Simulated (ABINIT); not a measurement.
**Single-point calculation of ZrSe2**

- system: ZrSe2 (P-3m1, 3 atoms in the cell)
- method: Kohn-Sham DFT of a periodic cell, PBEsol, JTH PAW PBE v2.0, no spin polarisation (ABINIT 10.8.3)

The structure derives from an entry of the Crystallography Open Database.

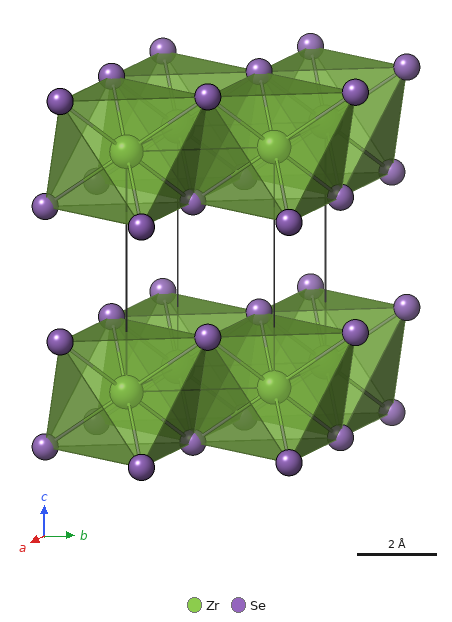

**Figure 1.** The structure (polyhedral view of the cell of the calculation, seen slightly off an axis; polyhedra are completed across the faces of the cell).

## Input
```
# Pseudopotentials
pp_dirpath "./"
pseudos "Zr.GGA_PBE-JTH.xml, Se.GGA_PBE-JTH.xml"

# Structure
acell 3.798 3.798 6.192 Angstrom
rprim
     1.0000000000     0.0000000000     0.0000000000
    -0.5000000000     0.8660254038     0.0000000000
     0.0000000000     0.0000000000     1.0000000000
ntypat 2
znucl 40 34
natom 3
typat 1 2 2
xred
     0.0000000000     0.0000000000     0.0000000000
     0.6666666667     0.3333333333     0.7500000000
     0.3333333333     0.6666666667     0.2500000000

# Plane-wave basis
ecut 17.0
pawecutdg 34.0

# k points
kptopt 1
ngkpt 6 6 4
nshiftk 1
shiftk 0.0 0.0 0.0

# Exchange and correlation
ixc -116133

# Bands and occupations
nband 16
occopt 3
tsmear 0.05 eV

# SCF cycle
nstep 100
tolvrs 1.0e-9

# Output
iomode 3
prtwf 0
prtden 0
prteig 0
prtebands 0
enunit 2
```

Machine: 1 thread of Arm Neoverse V2, 24 GiB of memory available, shared host.

Command:
```bash
abinit run.abi > log 2>&1
```

## What the program printed
```
.Version 10.8.3 of ABINIT
 Symmetries : space group P-3 m 1 (#164); Bravais hP (primitive hexag.)
================================================================================
 Values of the parameters that define the memory need of the present run
     intxc =       0    ionmov =       0      iscf =      17    lmnmax =      18
     lnmax =       6     mgfft =      45  mpssoang =       3    mqgrid =    3072
     natom =       3  nloc_mem =       2    nspden =       1   nspinor =       1
    nsppol =       1      nsym =      12    n1xccc =       1    ntypat =       2
    occopt =       3   xclevel =       2
       mpw =        1762          nfft =       40500          nkpt =          24
 PAW method is used; the additional fine FFT grid is defined by:
   mgfftf=        64    nfftf =    102400
================================================================================
================================================================================

--------------------------------------------------------------------------------
------------- Echo of variables that govern the present computation ------------
--------------------------------------------------------------------------------
 -outvars: echo values of preprocessed input variables --------
            acell      7.1771798262E+00  7.1771798262E+00  1.1701184172E+01 Bohr
              amu      9.12240000E+01  7.89600000E+01
             ecut      1.70000000E+01 Hartree
           enunit           2
              ixc     -116133
         kptrlatt        6    0    0      0    6    0      0    0    4
          kptrlen      4.30630790E+01
            natom           3
            nband          16
            ngfft          30      30      45
          ngfftdg          40      40      64
             nkpt          24
            nstep         100
             nsym          12
           ntypat           2
           occopt           3
        pawecutdg      3.40000000E+01 Hartree
         pawxcdev           0
           prtden           0
        prtebands           0
           prteig           0
            prtwf           0
            rprim      1.0000000000E+00  0.0000000000E+00  0.0000000000E+00
                      -5.0000000000E-01  8.6602540380E-01  0.0000000000E+00
                       0.0000000000E+00  0.0000000000E+00  1.0000000000E+00
          spgroup         164
           tolvrs      1.00000000E-09
           tsmear      1.83746611E-03 Hartree
            typat      1  2  2
           useylm           1
           xangst      0.0000000000E+00  0.0000000000E+00  0.0000000000E+00
                       1.8990000000E+00  1.0963881612E+00  4.6440000000E+00
                       3.8049734892E-17  2.1927763224E+00  1.5480000000E+00
            xcart      0.0000000000E+00  0.0000000000E+00  0.0000000000E+00
                       3.5885899131E+00  2.0718733524E+00  8.7758881287E+00
                       7.1903578110E-17  4.1437467048E+00  2.9252960429E+00
             xred      0.0000000000E+00  0.0000000000E+00  0.0000000000E+00
                       6.6666666667E-01  3.3333333333E-01  7.5000000000E-01
                       3.3333333333E-01  6.6666666667E-01  2.5000000000E-01
            znucl       40.00000   34.00000

================================================================================

 chkinp: Checking input parameters for consistency.

================================================================================
== DATASET  1 ==================================================================

--- !DatasetInfo
iteration_state: {dtset: 1, }
dimensions: {natom: 3, nkpt: 24, mband: 16, nsppol: 1, nspinor: 1, nspden: 1, mpw: 1762, }
cutoff_energies: {ecut:  17.0, pawecutdg:  34.0, }
electrons: {nelect:   2.40000000E+01, charge:   0.00000000E+00, occopt:   3.00000000E+00, tsmear:   1.83746611E-03, }
meta: {optdriver: 0, ionmov: 0, optcell: 0, iscf: 17, paral_kgb: 0, }
...

 Real(R)+Recip(G) space primitive vectors, cartesian coordinates (Bohr,Bohr^-1):
 R(1)=  7.1771798  0.0000000  0.0000000  G(1)=  0.1393305  0.0804425  0.0000000
 R(2)= -3.5885899  6.2156201  0.0000000  G(2)=  0.0000000  0.1608850  0.0000000
 R(3)=  0.0000000  0.0000000 11.7011842  G(3)=  0.0000000  0.0000000  0.0854614
 Unit cell volume ucvol=  5.2199711E+02 bohr^3
 Angles (23,13,12)=  9.00000000E+01  9.00000000E+01  1.20000000E+02 degrees

 Coarse grid specifications (used for wave-functions):

 getcut: wavevector=  0.0000  0.0000  0.0000  ngfft=  30  30  45
         ecut(hartree)=     17.000   => boxcut(ratio)=   2.02597

 Fine grid specifications (used for densities):

 getcut: wavevector=  0.0000  0.0000  0.0000  ngfft=  40  40  64
         ecut(hartree)=     34.000   => boxcut(ratio)=   2.08375

--- Pseudopotential description ------------------------------------------------
- pspini: atom type   1  psp file is ./Zr.GGA_PBE-JTH.xml
 Pseudopotential format is: paw10
 basis_size (lnmax)=  6 (lmn_size= 18), orbitals=   0   0   1   1   2   2
 Spheres core radius: rc_sph= 2.22030268
 Shapefunction is BESSEL type: shapef(r,l)=aa(1,l)*jl(q(1,l)*r)+aa(2,l)*jl(q(2,l)*r)
 Radius for shape functions =  2.22030268
 Compensation charge density is not taken into account in XC energy/potential

- pspini: atom type   2  psp file is ./Se.GGA_PBE-JTH.xml
 Pseudopotential format is: paw10
 basis_size (lnmax)=  4 (lmn_size=  8), orbitals=   0   0   1   1
 Spheres core radius: rc_sph= 2.21132333
 Shapefunction is BESSEL type: shapef(r,l)=aa(1,l)*jl(q(1,l)*r)+aa(2,l)*jl(q(2,l)*r)
 Radius for shape functions =  2.00656599
 Compensation charge density is not taken into account in XC energy/potential

   1.87172840E+03                                ecore*ucvol(ha*bohr**3)
--------------------------------------------------------------------------------

================================================================================

--- !BeginCycle
iteration_state: {dtset: 1, }
solver: {iscf: 17, nstep: 100, nline: 4, wfoptalg: 10, }
tolerances: {tolvrs: 1.00E-09, }
...

     iter   Etot(hartree)      deltaE(h)  residm     nres2
 ETOT  1  -66.742072048282    -6.674E+01 2.324E-01 9.247E+00
 ETOT  2  -66.816748328862    -7.468E-02 8.358E-03 1.870E+00
 ETOT  3  -66.814198032590     2.550E-03 1.245E-03 3.697E-01
 ETOT  4  -66.814137662991     6.037E-05 1.660E-03 1.315E-02
 ETOT  5  -66.814066460319     7.120E-05 3.342E-04 1.618E-03
 ETOT  6  -66.814064899933     1.560E-06 1.065E-03 1.187E-04
 ETOT  7  -66.814065078350    -1.784E-07 1.846E-04 3.417E-05
 ETOT  8  -66.814065586021    -5.077E-07 3.667E-04 5.853E-06
 ETOT  9  -66.814065639343    -5.332E-08 1.074E-04 4.928E-07
 ETOT 10  -66.814065640863    -1.519E-09 9.708E-05 2.278E-08
 ETOT 11  -66.814065641580    -7.174E-10 5.792E-05 1.071E-08
 ETOT 12  -66.814065641596    -1.585E-11 6.653E-05 6.473E-10

 At SCF step   12       nres2   =  6.47E-10 < tolvrs=  1.00E-09 =>converged.

 Cartesian components of stress tensor (hartree/bohr^3)
  sigma(1 1)=  5.90862376E-05  sigma(3 2)=  0.00000000E+00
  sigma(2 2)=  5.90862374E-05  sigma(3 1)=  0.00000000E+00
  sigma(3 3)= -4.57737631E-06  sigma(2 1)=  0.00000000E+00

--- !ResultsGS
iteration_state: {dtset: 1, }
comment   : Summary of ground state results
lattice_vectors:
- [  7.1771798,   0.0000000,   0.0000000, ]
- [ -3.5885899,   6.2156201,   0.0000000, ]
- [  0.0000000,   0.0000000,  11.7011842, ]
lattice_lengths: [   7.17718,    7.17718,   11.70118, ]
lattice_angles: [ 90.000,  90.000, 120.000, ] # degrees, (23, 13, 12)
lattice_volume:   5.2199711E+02
convergence: {deltae: -1.585E-11, res2:  6.473E-10, residm:  6.653E-05, diffor: null, }
etotal    :  -6.68140656E+01
entropy   :   0.00000000E+00
fermie    :   1.16239473E-01
cartesian_stress_tensor: # hartree/bohr^3
- [  5.90862376E-05,   0.00000000E+00,   0.00000000E+00, ]
- [  0.00000000E+00,   5.90862374E-05,   0.00000000E+00, ]
- [  0.00000000E+00,   0.00000000E+00,  -4.57737631E-06, ]
pressure_GPa:  -1.1140E+00
xred      :
- [  0.0000E+00,   0.0000E+00,   0.0000E+00, Zr]
- [  6.6667E-01,   3.3333E-01,   7.5000E-01, Se]
- [  3.3333E-01,   6.6667E-01,   2.5000E-01, Se]
cartesian_forces: # hartree/bohr
- [ -5.00223447E-29,  -2.88804142E-29,  -0.00000000E+00, ]
- [ -5.00223447E-29,  -2.02162899E-28,  -1.48600590E-03, ]
- [  1.00044689E-28,   2.31043313E-28,   1.48600590E-03, ]
force_length_stats: {min:   5.77608283E-29, max:   1.48600590E-03, mean:   9.90670601E-04, }
...

 Integrated electronic density in atomic spheres:
 ------------------------------------------------
 Atom  Sphere_radius  Integrated_density
    1        2.22030          8.92636564
    2        2.21132          3.99828590
    3        2.21132          3.99828590

================================================================================

 ----iterations are completed or convergence reached----

 Mean square residual over all n,k,spin=   66.572E-08; max=  66.535E-06
 reduced coordinates (array xred) for    3 atoms
       0.000000000000      0.000000000000      0.000000000000
       0.666666666667      0.333333333333      0.750000000000
       0.333333333333      0.666666666667      0.250000000000
 rms dE/dt=  8.1968E-03; max dE/dt=  1.7388E-02; dE/dt below (all hartree)
    1       0.000000000000      0.000000000000      0.000000000000
    2       0.000000000000      0.000000000000      0.017388028728
    3      -0.000000000000     -0.000000000000     -0.017388028728

 cartesian coordinates (angstrom) at end:
    1      0.00000000000000     0.00000000000000     0.00000000000000
    2      1.89900000000000     1.09638816121080     4.64400000000000
    3      0.00000000000000     2.19277632242160     1.54800000000000

 cartesian forces (hartree/bohr) at end:
    1     -0.00000000000000    -0.00000000000000    -0.00000000000000
    2     -0.00000000000000    -0.00000000000000    -0.00148600590100
    3      0.00000000000000     0.00000000000000     0.00148600590100
 frms,max,avg= 7.0050990E-04 1.4860059E-03   0.000E+00  0.000E+00  0.000E+00 h/b

 cartesian forces (eV/Angstrom) at end:
    1     -0.00000000000000    -0.00000000000000    -0.00000000000000
    2     -0.00000000000000    -0.00000000000000    -0.07641349576325
    3      0.00000000000000     0.00000000000000     0.07641349576325
 frms,max,avg= 3.6021667E-02 7.6413496E-02   0.000E+00  0.000E+00  0.000E+00 e/A
 length scales=  7.177179826198  7.177179826198 11.701184171621 bohr
              =  3.798000000000  3.798000000000  6.192000000000 angstroms
 Fermi (or HOMO) energy (hartree) =   0.11624   Average Vxc (hartree)=  -0.36272
 Eigenvalues (hartree) for nkpt=  24  k points:
 kpt#   1, nband= 16, wtk=  0.00694, kpt=  0.0000  0.0000  0.0000 (reduced coord)
  -1.70416   -0.89861   -0.89437   -0.89437   -0.37529   -0.32869   -0.06286    0.01033
   0.01033    0.10911    0.10911    0.11085    0.14810    0.14810    0.16721    0.27007
      occupation numbers for kpt#   1
   2.00000    2.00000    2.00000    2.00000    2.00000    2.00000    2.00000    2.00000
   2.00000    1.95948    1.95948    1.89914    0.00000    0.00000    0.00000    0.00000
 prteigrs : prtvol=0 or 1, do not print more k-points.

 Fermi (or HOMO) energy (eV) =   3.16304   Average Vxc (eV)=  -9.87000
 Eigenvalues (   eV  ) for nkpt=  24  k points:
 kpt#   1, nband= 16, wtk=  0.00694, kpt=  0.0000  0.0000  0.0000 (reduced coord)
 -46.37266  -24.45239  -24.33696  -24.33696  -10.21207   -8.94415   -1.71055    0.28100
   0.28100    2.96910    2.96910    3.01626    4.02993    4.02993    4.55005    7.34911
 prteigrs : prtvol=0 or 1, do not print more k-points.

--- !EnergyTerms
iteration_state     : {dtset: 1, }
comment             : Components of total free energy in Hartree
kinetic             :  1.88755941076893E+01
hartree             :  1.71724148010550E+01
xc                  : -1.92289574468302E+01
Ewald energy        : -4.65199731659187E+01
psp_core            :  3.58570641507269E+00
local_psp           : -5.82578475988566E+01
PAW spherical_terms :  1.75590291496288E+01
internal            : -6.68140337381597E+01
'-kT*entropy'       : -3.03497980162593E-05
total_energy        : -6.68140640879577E+01
total_energy_eV     : -1.81810330456114E+03
...

--- !EnergyTermsDC
iteration_state     : {dtset: 1, }
comment             : '"Double-counting" decomposition of free energy'
band_energy         : -9.94378692648906E+00
Ewald energy        : -4.65199731659187E+01
psp_core            :  3.58570641507269E+00
xc_dc               : -2.15596304485551E+01
PAW spherical_terms :  7.62364883409194E+00
internal            : -6.68140352917982E+01
'-kT*entropy'       : -3.03497980162593E-05
total_energy_dc     : -6.68140656415962E+01
total_energy_dc_eV  : -1.81810334683780E+03
...

--- !EnergyTermsWithPAWCore
iteration_state     : {dtset: 1, }
comment             : 'Components of total free energy, including PAW core contributions'
Total energy        : -8.45381319461525E+03
Total energy DC     : -8.45381319616889E+03
Total energy (eV)   : -2.30039976090046E+05
Total energy DC (eV): -2.30039976132323E+05
...

 Cartesian components of stress tensor (hartree/bohr^3)
  sigma(1 1)=  5.90862376E-05  sigma(3 2)=  0.00000000E+00
  sigma(2 2)=  5.90862374E-05  sigma(3 1)=  0.00000000E+00
  sigma(3 3)= -4.57737631E-06  sigma(2 1)=  0.00000000E+00

-Cartesian components of stress tensor (GPa)         [Pressure= -1.1140E+00 GPa]
- sigma(1 1)=  1.73837713E+00  sigma(3 2)=  0.00000000E+00
- sigma(2 2)=  1.73837712E+00  sigma(3 1)=  0.00000000E+00
- sigma(3 3)= -1.34671061E-01  sigma(2 1)=  0.00000000E+00

== END DATASET(S) ==============================================================
================================================================================

 -outvars: echo values of variables after computation  --------
            acell      7.1771798262E+00  7.1771798262E+00  1.1701184172E+01 Bohr
           etotal     -6.6814065642E+01
            fcart     -5.0022344679E-29 -2.8880414165E-29 -0.0000000000E+00
                      -5.0022344679E-29 -2.0216289916E-28 -1.4860059010E-03
                       1.0004468936E-28  2.3104331332E-28  1.4860059010E-03
            rprim      1.0000000000E+00  0.0000000000E+00  0.0000000000E+00
                      -5.0000000000E-01  8.6602540380E-01  0.0000000000E+00
                       0.0000000000E+00  0.0000000000E+00  1.0000000000E+00
           strten      5.9086237603E-05  5.9086237354E-05 -4.5773763104E-06
                       0.0000000000E+00  0.0000000000E+00  0.0000000000E+00
           xangst      0.0000000000E+00  0.0000000000E+00  0.0000000000E+00
                       1.8990000000E+00  1.0963881612E+00  4.6440000000E+00
                       3.8049734892E-17  2.1927763224E+00  1.5480000000E+00
             xred      0.0000000000E+00  0.0000000000E+00  0.0000000000E+00
                       6.6666666667E-01  3.3333333333E-01  7.5000000000E-01
                       3.3333333333E-01  6.6666666667E-01  2.5000000000E-01
 Calculation completed.
```

## Key numbers

| quantity | value |
| --- | --- |
| outcome | converged |
| space group (tolerance 0.01 Å) | P-3m1 (164) |
| electrons treated | 24 |
| free energy | −1818.1033 eV |
| Fermi energy | 3.163 eV |
| gap on the k-point mesh | 0.32 eV |
| pressure | −1.11 GPa |
| largest force (length of the vector) | 0.076 eV/Å |
| wall time | 27 s |
| peak memory | 0.13 GiB |
